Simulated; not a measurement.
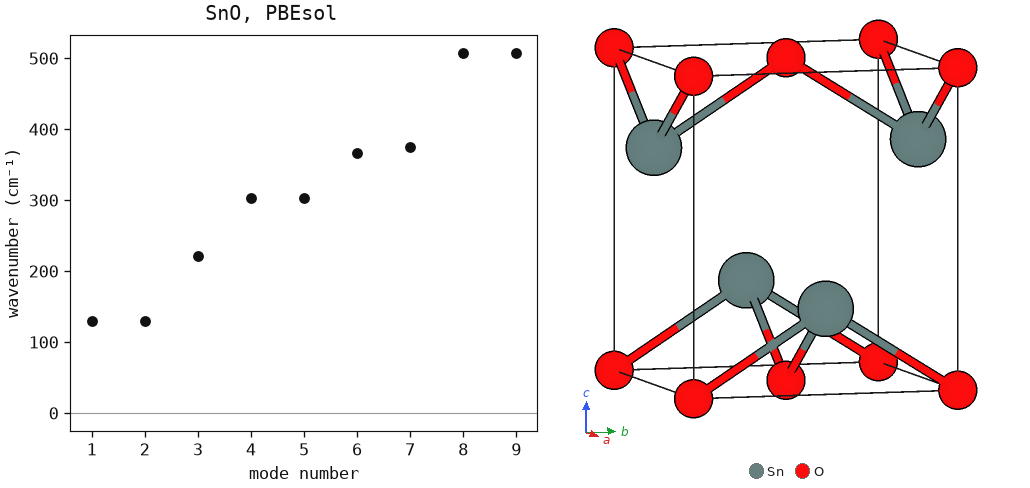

Caption: Zone-centre optical phonon frequencies (the three acoustic modes are left out) for SnO, space group P4/nmm (No. 129). The conventional cell is drawn beside the plot.

No frequency is imaginary, so the structure is stable to these displacements (zone-boundary modes weren't tested here). The highest mode lies at 507.7 cm⁻¹. The optical modes lie at 129.1 (×2), 221.2, 303.0 (×2), 366.8, 375.2, 507.7 (×2) cm⁻¹.

Computed with an electronic-structure code: harmonic phonon frequencies at the zone centre with atoms at rest in the given cell, without the long-range term of polar modes, the three translations left out, imaginary frequencies are negative; plane waves with PAW datasets, Γ-centred k mesh. Level: PBEsol, no spin polarisation.

- wave cutoff: 420 eV
- k mesh: 12×12×10
- occupations: Fermi–Dirac
- smearing width: 0.15 eV
- pressure: 7 GPa
- phonon method: linear response

Starting cell:
```xyz
4
Lattice="3.7160 0.0000 0.0000 0.0000 3.7160 0.0000 0.0000 0.0000 4.3691" Properties=species:S:1:pos:R:3 pbc="T T T"
Sn    0.0000    1.8580    1.1608
Sn    1.8580    0.0000    3.2082
O     0.0000    0.0000    0.0000
O     1.8580    1.8580    0.0000
```

Caveats: metal sensitive to the k mesh.

The PBEsol phonon run behind this needed 2.2 min on one thread of Intel Xeon Platinum 8488C (Sapphire Rapids), with a peak memory of 1.7 GiB. Command: `dft run input.yaml --threads 1 --pin off --max-ram 3072MiB --backend cpu --events-out ev --progress --plain --runs-dir out`. The host was shared with other jobs. The program was a development build.
